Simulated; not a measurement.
## Run report: Ir, geometry relaxation (part 1 of 2)

System: Ir (slab, 5 atoms in the cell).
Method: DFT PBEsol, scalar-relativistic, plane waves, PAW, no spin polarisation.

The structure derives from an entry of the Crystallography Open Database. It belongs to a series of runs on one base structure; here: (1 1 1) slab, atoms relaxed. Figures and captions count atoms from 1; the log counts them from 0 in places.

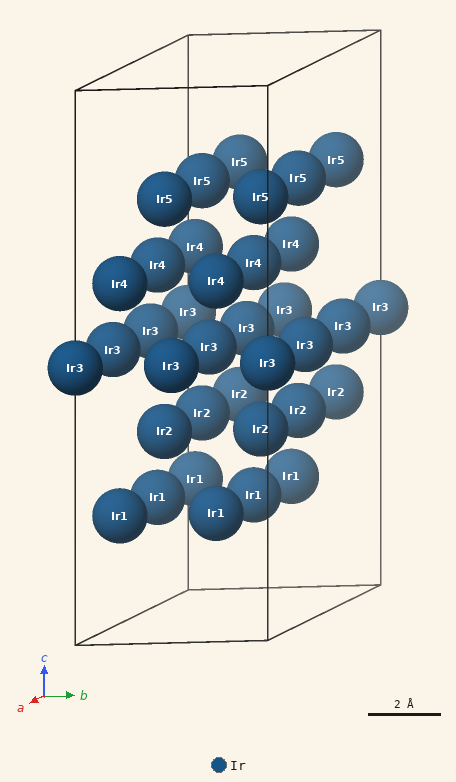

Figure 1. The input geometry (spheres-only view of the 3 × 2 repeat of the cell, with the vacuum cut short, seen slightly off an axis; atoms are numbered from 1 in the order of the input).

### The input
```yaml
crystal:
  lattice:
    - [2.7083818992, 0.0, 0.0]
    - [-1.3541909496, 2.3455275278, 0.0]
    - [0.0, 0.0, 23.845538242]
  atoms:
    - { symbol: Ir, position: [0.6666666667, 0.3333333333, 0.3145242487] }
    - { symbol: Ir, position: [0.3333333333, 0.6666666667, 0.4072621243] }
    - { symbol: Ir, position: [0.0, 0.0, 0.5] }
    - { symbol: Ir, position: [0.6666666667, 0.3333333333, 0.5927378757] }
    - { symbol: Ir, position: [0.3333333333, 0.6666666667, 0.6854757513] }
basis:
  ecutwfc: 420
kpoints:
  mp_grid: { grid: [15, 15, 1] }
hamiltonian:
  xc: pbesol
scf:
  occupations: { method: gaussian, width: 0.1 }
output:
  forces: true
  eigenvalues: true
  write_density: true
  write_potential: true
  elf: true
  volumetric_format: npy
relax:
  adjacent_minimum: "off"
  f_tol: 0.02
  max_steps: 60
efield:
  axis: 3
  dipole_correction: true
  ramp_width: 0.04
```

Command:
```bash
dft run input.yaml --threads 1 --pin off --max-ram 2560MiB --backend cpu --events-out ev --progress --plain --runs-dir out
```

### Log
```
Engine: dft, aarch64-unknown-linux-gnu
Pseudopotentials: kind: paw
Pseudopotential: Ir, paw, valence charge 17, recommended cutoff 420 eV (normal), Ir.paw
Functional definition: PBEsol
  exchange = pbesol_x
  correlation = pbesol_c
Crystal: 5 atoms, lattice volume = 151.481 Å³
Basis set: ecut = 420 eV, 2989 PW (Γ), exchange–correlation on 40×40×320 points (8 copies of the dense FFT grid, shifted against one another)
Bands: 51, of which v1, the nominal top of the filled ones, is band 43 counted from 1 (42 counted from 0)
Symmetry: 6 space group operations
k-points: 27 of 225 (time reversal used)
Non-local potential: Ir, projectors of the file, l = 0: 3, l = 1: 2, l = 2: 2, l = 3: 1
PAW form: soft (Blöchl's): semilocal exchange-correlation on the pseudo side does not see the compensation charge
PAW frozen core: Ir, regenerated for the run's functional, and the local potential with it (the file was generated under x = pbe(κ = 0.804, μ = 0.2195149727645171), c = pbe(β = 0.06672455060314922))
PAW one-centre angular grid: Ir, 590 points (default); XC on 64 Gauss nodes
Initial density: superposition of atomic densities (neutral atoms: chi_scale 0, normalization atom), corrected by the library's trained network
Initial wavefunctions: pseudopotential atomic-orbital guess
Functional: x = pbesol(κ = 0.804, μ = 0.12345679012345678), c = pbesol(β = 0.046)
SCF iter   1: F=—  HF=-58993.078743 eV  |F-HF|=—  |Δ(HF+E_count)|=         —  Δρ=1.00e-2  dr2=1.41e0  ethr=1.77e-3  p=0.000 e·Å  D=1.65e-13 V/Å  ΔV_dip=-0.00 eV  dr2_dipole=7.00e-8  V_vac-E_F(+/−)=5.32/5.32 eV  ⟨swp⟩=8.3  Hψ=6275  notcnv=0  defer=4
efield: sawtooth ramp at fractional position 0.9800 (placed from the atoms, in the widest stretch of the axis that holds none; the zero of the levels goes with the place), width 0.0400; the density the first Hamiltonian is built on has a dipole p = 0.000 e·Å; the dipole correction subtracts the counter field D = 1.65e-13 V/Å, which shifts the + side's vacuum level by -0.00 eV against the − side's; the planar-averaged density in the ramp window peaks in size at 5.4e-5 e/Å³
preconditioner: auto → LDOS  [metal: Δε(μ)=0.012 eV  Ē_g=6.386 eV  σ=0.100 eV  W_gap=0.07  n_scr=18 (ndim 8)  ℏωp=20.2 eV  f_vac=0.482  D(μ)=4.64/eV (n_scr^D=16)  β→1.0]
SCF iter   2: F=—  HF=-58993.067100 eV  |F-HF|=—  |Δ(HF+E_count)|=   1.16e-2  Δρ=7.47e-3  dr2=4.29e-1  ethr=1.66e-3  p=-0.000 e·Å  D=-3.01e-5 V/Å  ΔV_dip=0.00 eV  dr2_dipole=3.62e-7  V_vac-E_F(+/−)=5.61/5.60 eV  ⟨swp⟩=2.0  Hψ=1748  notcnv=0  defer=31
SCF iter   3: F=—  HF=-58993.048017 eV  |F-HF|=—  |Δ(HF+E_count)|=   1.91e-2  Δρ=1.28e-3  dr2=1.19e-2  ethr=5.05e-4  p=-0.000 e·Å  D=-3.12e-6 V/Å  ΔV_dip=0.00 eV  dr2_dipole=1.20e-7  V_vac-E_F(+/−)=5.64/5.64 eV  ⟨swp⟩=1.8  Hψ=1420  notcnv=0  defer=34
SCF iter   4: F=—  HF=-58993.047542 eV  |F-HF|=—  |Δ(HF+E_count)|=   4.75e-4  Δρ=3.95e-4  dr2=4.04e-4  ethr=1.40e-5  p=-0.000 e·Å  D=-4.39e-6 V/Å  ΔV_dip=0.00 eV  dr2_dipole=3.53e-10  V_vac-E_F(+/−)=5.65/5.65 eV  ⟨swp⟩=2.1  Hψ=1952  notcnv=0  defer=34
SCF iter   5: F=—  HF=-58993.047502 eV  |F-HF|=—  |Δ(HF+E_count)|=   4.00e-5  Δρ=1.42e-4  dr2=5.13e-5  ethr=4.76e-7  p=-0.000 e·Å  D=-2.96e-6 V/Å  ΔV_dip=0.00 eV  dr2_dipole=1.96e-9  V_vac-E_F(+/−)=5.66/5.66 eV  ⟨swp⟩=2.6  Hψ=2538  notcnv=0  defer=30
iter 6 did not close the SCF: its close was put off until two iterations running show no level that it waits for move by more than its bar (scf_convergence_deferred on its scf_iter line)
SCF iter   6: F=-58993.047500 eV  HF=-58993.047506 eV  |F-HF|=5.83e-6  |Δ(HF+E_count)|=   3.78e-6  Δρ=5.39e-5  dr2=8.67e-6  ethr=1.18e-8  p=-0.000 e·Å  D=-2.06e-6 V/Å  ΔV_dip=0.00 eV  dr2_dipole=3.37e-11  V_vac-E_F(+/−)=5.67/5.67 eV  ⟨swp⟩=21.5  Hψ=14572  notcnv=0
iter 7 did not close the SCF: its close was put off until two iterations running show no level that it waits for move by more than its bar (scf_convergence_deferred on its scf_iter line)
SCF iter   7: F=-58993.047504 eV  HF=-58993.047506 eV  |F-HF|=1.67e-6  |Δ(HF+E_count)|=   2.91e-7  Δρ=2.84e-5  dr2=2.13e-6  ethr=1.02e-8  p=-0.000 e·Å  D=-1.07e-6 V/Å  ΔV_dip=0.00 eV  dr2_dipole=7.69e-11  V_vac-E_F(+/−)=5.67/5.67 eV  ⟨swp⟩=12.6  Hψ=12759  notcnv=0
SCF iter   8: F=-58993.047505 eV  HF=-58993.047505 eV  |F-HF|=1.24e-7  |Δ(HF+E_count)|=   5.18e-7  Δρ=7.13e-6  dr2=1.16e-7  ethr=2.50e-9  p=-0.000 e·Å  D=-7.00e-7 V/Å  ΔV_dip=0.00 eV  dr2_dipole=7.77e-13  V_vac-E_F(+/−)=5.67/5.67 eV  ⟨swp⟩=11.1  Hψ=12075  notcnv=0
SCF 1 converged in 8 iterations: F = -58993.047505 eV  dr2 = 1.16e-7
  greatest PAW one-centre occupation: 1.000 electrons in one spin orbital (limit 2), on the Ir atom at site 2 (counted from 0), in its partial waves of l = 0
relax step   1: F+E_penalty+E_count = -58993.04750537 eV  Δ(F+E_penalty+E_count) = +0.000e0 eV  max|allowed force component| = 5.305e-1 eV/Å  Δτ_max = 0.0000 Å  (8 SCF iters, dr2 threshold 1.00e-5 eV, accepted)
Initial density: handed on by an earlier stage of this run
Initial wavefunctions: those handed on with the density
iter 1 solved again at ethr=1.01e-3 eV; its pass at ethr=3.10e-3 eV (dr2=8.62e-1 eV) is discarded
SCF iter   1: F=—  HF=-58993.037044 eV  |F-HF|=—  |Δ(HF+E_count)|=         —  Δρ=1.17e-2  dr2=8.54e-1  ethr=1.01e-3  p=-0.000 e·Å  D=-7.00e-7 V/Å  ΔV_dip=0.00 eV  dr2_dipole=2.97e-11  V_vac-E_F(+/−)=5.57/5.57 eV  ⟨swp⟩=1.7  Hψ=5175  notcnv=0  defer=34
efield: sawtooth ramp at fractional position 0.9800 (handed on by an earlier solve), width 0.0400; the density the first Hamiltonian is built on has a dipole p = -0.000 e·Å; the dipole correction subtracts the counter field D = -7.00e-7 V/Å, which shifts the + side's vacuum level by +0.00 eV against the − side's; the planar-averaged density in the ramp window peaks in size at 5.1e-7 e/Å³
preconditioner: auto → LDOS  [metal: Δε(μ)=0.026 eV  Ē_g=6.642 eV  σ=0.100 eV  W_gap=0.14  n_scr=18 (ndim 8)  ℏωp=20.2 eV  f_vac=0.494  D(μ)=3.89/eV (n_scr^D=16)  β→1.0]
SCF iter   2: F=—  HF=-58993.031950 eV  |F-HF|=—  |Δ(HF+E_count)|=   5.09e-3  Δρ=6.76e-3  dr2=2.55e-1  ethr=1.01e-3  p=0.000 e·Å  D=3.98e-8 V/Å  ΔV_dip=-0.00 eV  dr2_dipole=2.02e-11  V_vac-E_F(+/−)=5.49/5.49 eV  ⟨swp⟩=2.1  Hψ=2131  notcnv=0  defer=34
SCF iter   3: F=—  HF=-58993.005089 eV  |F-HF|=—  |Δ(HF+E_count)|=   2.69e-2  Δρ=1.80e-3  dr2=1.92e-2  ethr=3.00e-4  p=-0.000 e·Å  D=-4.11e-7 V/Å  ΔV_dip=0.00 eV  dr2_dipole=1.78e-12  V_vac-E_F(+/−)=5.58/5.58 eV  ⟨swp⟩=2.3  Hψ=2302  notcnv=0  defer=36
SCF iter   4: F=—  HF=-58993.001203 eV  |F-HF|=—  |Δ(HF+E_count)|=   3.89e-3  Δρ=6.39e-4  dr2=2.75e-3  ethr=2.26e-5  p=-0.000 e·Å  D=-2.42e-7 V/Å  ΔV_dip=0.00 eV  dr2_dipole=1.91e-12  V_vac-E_F(+/−)=5.57/5.57 eV  ⟨swp⟩=2.9  Hψ=2497  notcnv=0  defer=36
SCF iter   5: F=—  HF=-58993.001168 eV  |F-HF|=—  |Δ(HF+E_count)|=   3.59e-5  Δρ=1.78e-4  dr2=8.73e-5  ethr=3.23e-6  p=-0.000 e·Å  D=-1.64e-7 V/Å  ΔV_dip=0.00 eV  dr2_dipole=2.72e-12  V_vac-E_F(+/−)=5.59/5.59 eV  ⟨swp⟩=1.3  Hψ=1471  notcnv=0  defer=38
SCF iter   6: F=-58993.001194 eV  HF=-58993.001198 eV  |F-HF|=3.64e-6  |Δ(HF+E_count)|=   3.02e-5  Δρ=4.84e-5  dr2=1.02e-5  ethr=2.07e-8  p=-0.000 e·Å  D=-8.40e-8 V/Å  ΔV_dip=0.00 eV  dr2_dipole=1.34e-12  V_vac-E_F(+/−)=5.60/5.60 eV  ⟨swp⟩=23.1  Hψ=15966  notcnv=0
SCF 2 converged in 6 iterations: F = -58993.001194 eV  dr2 = 1.02e-5
  Residual-converged pass: ⟨swp⟩=1.0  Hψ=1486  notcnv=0  max |occ|·‖R‖ = 7.1e-9 eV (tolerance 1.0e-8 eV)  dr2=1.02e-5  dr2_onsite=6.38e-8  max |Δocc| = 1.1e-10
  greatest PAW one-centre occupation: 1.000 electrons in one spin orbital (limit 2), on the Ir atom at site 3 (counted from 0), in its partial waves of l = 0
relax step   2: F+E_penalty+E_count = -58993.00119413 eV  Δ(F+E_penalty+E_count) = +4.631e-2 eV  max|allowed force component| = 9.816e-1 eV/Å  Δτ_max = 0.1455 Å  (6 SCF iters, dr2 threshold 1.76e-5 eV, rejected (line search))
iter 1 solved again at ethr=4.04e-4 eV; its pass at ethr=3.10e-3 eV (dr2=3.43e-1 eV) is discarded
SCF iter   1: F=—  HF=-58993.089053 eV  |F-HF|=—  |Δ(HF+E_count)|=         —  Δρ=7.29e-3  dr2=3.55e-1  ethr=4.04e-4  p=-0.000 e·Å  D=-8.40e-8 V/Å  ΔV_dip=0.00 eV  dr2_dipole=6.75e-12  V_vac-E_F(+/−)=5.66/5.66 eV  ⟨swp⟩=2.0  Hψ=4985  notcnv=0  defer=36
efield: sawtooth ramp at fractional position 0.9800 (handed on by an earlier solve), width 0.0400; the density the first Hamiltonian is built on has a dipole p = -0.000 e·Å; the dipole correction subtracts the counter field D = -8.40e-8 V/Å, which shifts the + side's vacuum level by +0.00 eV against the − side's; the planar-averaged density in the ramp window peaks in size at 7.5e-6 e/Å³
preconditioner: auto → LDOS  [metal: Δε(μ)=0.025 eV  Ē_g=6.472 eV  σ=0.100 eV  W_gap=0.14  n_scr=18 (ndim 8)  ℏωp=20.2 eV  f_vac=0.487  D(μ)=4.11/eV (n_scr^D=16)  β→1.0]
SCF iter   2: F=—  HF=-58993.083032 eV  |F-HF|=—  |Δ(HF+E_count)|=   6.02e-3  Δρ=4.00e-3  dr2=9.13e-2  ethr=4.04e-4  p=0.000 e·Å  D=3.85e-8 V/Å  ΔV_dip=-0.00 eV  dr2_dipole=1.55e-11  V_vac-E_F(+/−)=5.69/5.69 eV  ⟨swp⟩=2.1  Hψ=2079  notcnv=0  defer=36
SCF iter   3: F=—  HF=-58993.077090 eV  |F-HF|=—  |Δ(HF+E_count)|=   5.94e-3  Δρ=1.50e-3  dr2=1.05e-2  ethr=1.07e-4  p=0.000 e·Å  D=6.72e-8 V/Å  ΔV_dip=-0.00 eV  dr2_dipole=6.25e-13  V_vac-E_F(+/−)=5.65/5.65 eV  ⟨swp⟩=2.2  Hψ=2153  notcnv=0  defer=36
SCF iter   4: F=—  HF=-58993.074801 eV  |F-HF|=—  |Δ(HF+E_count)|=   2.29e-3  Δρ=3.46e-4  dr2=7.38e-4  ethr=1.23e-5  p=0.000 e·Å  D=5.08e-8 V/Å  ΔV_dip=-0.00 eV  dr2_dipole=6.88e-13  V_vac-E_F(+/−)=5.66/5.66 eV  ⟨swp⟩=2.8  Hψ=2352  notcnv=0  defer=36
SCF iter   5: F=—  HF=-58993.074830 eV  |F-HF|=—  |Δ(HF+E_count)|=   2.82e-5  Δρ=1.02e-4  dr2=2.08e-5  ethr=8.68e-7  p=0.000 e·Å  D=4.84e-8 V/Å  ΔV_dip=-0.00 eV  dr2_dipole=2.36e-13  V_vac-E_F(+/−)=5.65/5.65 eV  ⟨swp⟩=1.6  Hψ=1506  notcnv=0  defer=36
SCF iter   6: F=—  HF=-58993.074831 eV  |F-HF|=—  |Δ(HF+E_count)|=   1.14e-6  Δρ=2.88e-5  dr2=1.12e-6  ethr=2.45e-8  p=0.000 e·Å  D=2.21e-8 V/Å  ΔV_dip=-0.00 eV  dr2_dipole=3.91e-13  V_vac-E_F(+/−)=5.64/5.64 eV  ⟨swp⟩=2.3  Hψ=2399  notcnv=0  defer=36
SCF iter   7: F=—  HF=-58993.074833 eV  |F-HF|=—  |Δ(HF+E_count)|=   2.74e-6  Δρ=1.12e-5  dr2=5.27e-7  ethr=1.18e-10  p=0.000 e·Å  D=1.79e-8 V/Å  ΔV_dip=-0.00 eV  dr2_dipole=5.78e-13  V_vac-E_F(+/−)=5.64/5.64 eV  ⟨swp⟩=20.5  Hψ=13130  notcnv=0
iter 8 did not close the SCF: its close was put off until two iterations running show no level that it waits for move by more than its bar (scf_convergence_deferred on its scf_iter line)
SCF iter   8: F=-58993.074833 eV  HF=-58993.074833 eV  |F-HF|=2.41e-8  |Δ(HF+E_count)|=   3.06e-8  Δρ=3.07e-6  dr2=2.51e-8  ethr=1.18e-10  p=0.000 e·Å  D=8.64e-10 V/Å  ΔV_dip=-0.00 eV  dr2_dipole=7.89e-14  V_vac-E_F(+/−)=5.64/5.64 eV  ⟨swp⟩=10.9  Hψ=11546  notcnv=0
SCF iter   9: F=-58993.074833 eV  HF=-58993.074833 eV  |F-HF|=1.92e-8  |Δ(HF+E_count)|=   1.59e-8  Δρ=9.68e-7  dr2=3.64e-9  ethr=2.95e-11  p=0.000 e·Å  D=5.29e-9 V/Å  ΔV_dip=-0.00 eV  dr2_dipole=6.01e-14  V_vac-E_F(+/−)=5.64/5.64 eV  ⟨swp⟩=9.1  Hψ=10006  notcnv=0
SCF 3 converged in 9 iterations: F = -58993.074833 eV  dr2 = 3.64e-9
relax step   3: F+E_penalty+E_count = -58993.07483347 eV  Δ(F+E_penalty+E_count) = -2.733e-2 eV  max|allowed force component| = 7.693e-2 eV/Å  Δτ_max = 0.0581 Å  (9 SCF iters, accepted)
SCF iter   1: F=—  HF=-58993.075316 eV  |F-HF|=—  |Δ(HF+E_count)|=         —  Δρ=4.63e-4  dr2=1.61e-3  ethr=1.13e-5  p=0.000 e·Å  D=5.29e-9 V/Å  ΔV_dip=-0.00 eV  dr2_dipole=6.54e-14  V_vac-E_F(+/−)=5.64/5.64 eV  ⟨swp⟩=2.3  Hψ=2530  notcnv=0  defer=27
efield: sawtooth ramp at fractional position 0.9800 (handed on by an earlier solve), width 0.0400; the density the first Hamiltonian is built on has a dipole p = 0.000 e·Å; the dipole correction subtracts the counter field D = 5.29e-9 V/Å, which shifts the + side's vacuum level by -0.00 eV against the − side's; the planar-averaged density in the ramp window peaks in size at 6.4e-6 e/Å³
preconditioner: auto → LDOS  [metal: Δε(μ)=0.018 eV  Ē_g=6.467 eV  σ=0.100 eV  W_gap=0.10  n_scr=18 (ndim 8)  ℏωp=20.2 eV  f_vac=0.487  D(μ)=4.26/eV (n_scr^D=16)  β→1.0]
SCF iter   2: F=—  HF=-58993.075302 eV  |F-HF|=—  |Δ(HF+E_count)|=   1.41e-5  Δρ=3.29e-4  dr2=5.84e-4  ethr=1.89e-6  p=0.000 e·Å  D=8.86e-8 V/Å  ΔV_dip=-0.00 eV  dr2_dipole=1.75e-14  V_vac-E_F(+/−)=5.65/5.65 eV  ⟨swp⟩=2.0  Hψ=2166  notcnv=0  defer=26
SCF iter   3: F=—  HF=-58993.075241 eV  |F-HF|=—  |Δ(HF+E_count)|=   6.06e-5  Δρ=6.11e-5  dr2=2.85e-5  ethr=6.87e-7  p=0.000 e·Å  D=7.47e-8 V/Å  ΔV_dip=-0.00 eV  dr2_dipole=5.20e-13  V_vac-E_F(+/−)=5.64/5.64 eV  ⟨swp⟩=2.0  Hψ=1955  notcnv=0  defer=26
SCF iter   4: F=—  HF=-58993.075223 eV  |F-HF|=—  |Δ(HF+E_count)|=   1.78e-5  Δρ=2.51e-5  dr2=3.47e-6  ethr=3.35e-8  p=0.000 e·Å  D=6.19e-8 V/Å  ΔV_dip=-0.00 eV  dr2_dipole=2.13e-13  V_vac-E_F(+/−)=5.64/5.64 eV  ⟨swp⟩=3.0  Hψ=2437  notcnv=0  defer=26
SCF iter   5: F=—  HF=-58993.075224 eV  |F-HF|=—  |Δ(HF+E_count)|=   4.25e-7  Δρ=8.58e-6  dr2=1.29e-7  ethr=4.09e-9  p=0.000 e·Å  D=3.81e-8 V/Å  ΔV_dip=-0.00 eV  dr2_dipole=1.21e-13  V_vac-E_F(+/−)=5.64/5.64 eV  ⟨swp⟩=1.5  Hψ=1514  notcnv=0  defer=26
SCF iter   6: F=-58993.075224 eV  HF=-58993.075224 eV  |F-HF|=4.22e-8  |Δ(HF+E_count)|=   2.35e-7  Δρ=1.75e-6  dr2=6.80e-9  ethr=1.18e-10  p=0.000 e·Å  D=2.23e-8 V/Å  ΔV_dip=-0.00 eV  dr2_dipole=6.76e-13  V_vac-E_F(+/−)=5.64/5.64 eV  ⟨swp⟩=17.1  Hψ=11877  notcnv=0
SCF 4 converged in 6 iterations: F = -58993.075224 eV  dr2 = 6.80e-9
relax step   4: F+E_penalty+E_count = -58993.07522409 eV  Δ(F+E_penalty+E_count) = -3.906e-4 eV  max|allowed force component| = 5.396e-3 eV/Å  Δτ_max = 0.0044 Å  (6 SCF iters, accepted)
```

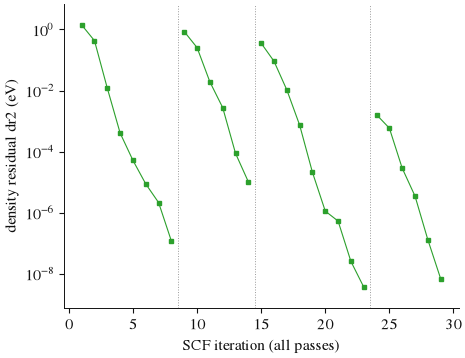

Figure 2. Convergence of the self-consistent field: density residual dr2 against the SCF iteration. The dotted lines part the SCF passes of the relaxation: geometry steps, rejected trials and re-solves on a re-selected basis. The passes take 8, 6, 9 and 6 iterations.

Run time: a run of the PBEsol relaxation behind this (5 atoms in its input) took 2.4 min on one thread of Arm Neoverse V1, with a peak memory of 0.44 GiB. The host was shared, so the time is rough. The program was a development build.
